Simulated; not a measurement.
System: ZrS₂, space group P-3m1 (No. 164).

Input of the run:
```
crystal:
  lattice:
    - [3.6346067953, 0.0, 0.0]
    - [-1.8173033976, 3.1476618175, 0.0]
    - [0.0, 0.0, 5.7202132794]
  atoms:
    - { symbol: Zr, position: [0.0, 0.0, 0.0] }
    - { symbol: S, position: [0.3333333333, 0.6666666667, 0.2553325933] }
    - { symbol: S, position: [0.6666666667, 0.3333333333, 0.7446674067] }
basis:
  ecutwfc: 420
kpoints:
  mp_grid: { grid: [12, 12, 6] }
hamiltonian:
  xc: pbe
  dispersion: d3bj
scf:
  occupations: { method: fixed }
output:
  eigenvalues: true
phonons:
  method: dfpt
  dielectric: true
  rigid_motions: translations
  eigenvectors: true
```

Run as:
```bash
dft run input.yaml --threads 1 --pin off --max-ram 3072MiB --backend cpu --events-out ev --progress --plain --runs-dir out
```

How it was computed, with an electronic-structure code: optical phonons of an insulator on the approach to the zone centre along x, y and z with the field of polar modes, imaginary frequencies are negative; plane waves with PAW datasets. Level: PBE with D3(BJ), no spin polarisation.

```json
{"setting": "wave cutoff", "value": "420 eV"}
{"setting": "k mesh", "value": "12×12×6"}
{"setting": "occupations", "value": "fixed"}
{"setting": "pressure", "value": "0 GPa"}
```

Describe the result: the polar optical modes, transverse and longitudinal, for each direction of approach to the zone centre.

Along x the polar lines lie at 157.6, 323.4, 325.3 cm⁻¹; along y the polar lines lie at 157.6, 323.4, 325.3 cm⁻¹; along z the polar lines lie at 157.6, 343.6 cm⁻¹ (lines above 2 % of the strongest).

```
at  frequency (cm⁻¹)  degeneracy  dipole strength ((D/Å)²/amu)
 x             157.6           1                          29.5
 x             249.8           2                             0
 x             321.2           1                             0
 x             323.4           1                           2.7
 x             325.3           1                          29.5
 y             157.6           1                          29.5
 y             249.8           2                             0
 y             321.2           1                             0
 y             323.4           1                           2.7
 y             325.3           1                          29.5
 z             157.6           2                            59
 z             249.8           2                             0
 z             321.2           1                             0
 z             343.6           1                           2.7
```

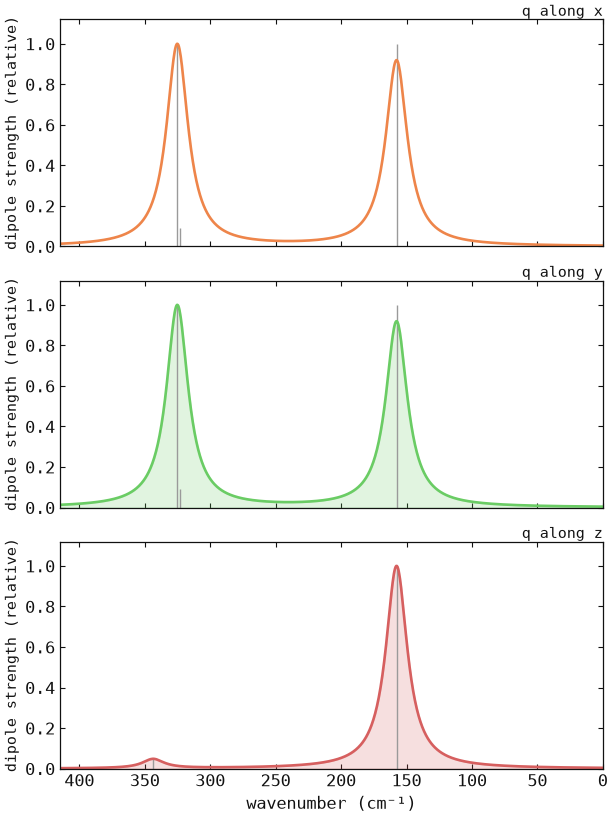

Lines are broadened by Lorentzians of 20 cm⁻¹ full width; each panel is scaled to its strongest line.

Limits of the calculation: a crossing between the sampled k points may be missed.

Cost: the PBE+D3(BJ) phonon run behind this took 3.5 min (wall time) on one thread of Intel Xeon Platinum 8488C (Sapphire Rapids), with a peak memory of 1.4 GiB. The host was shared, and the program was a development build.
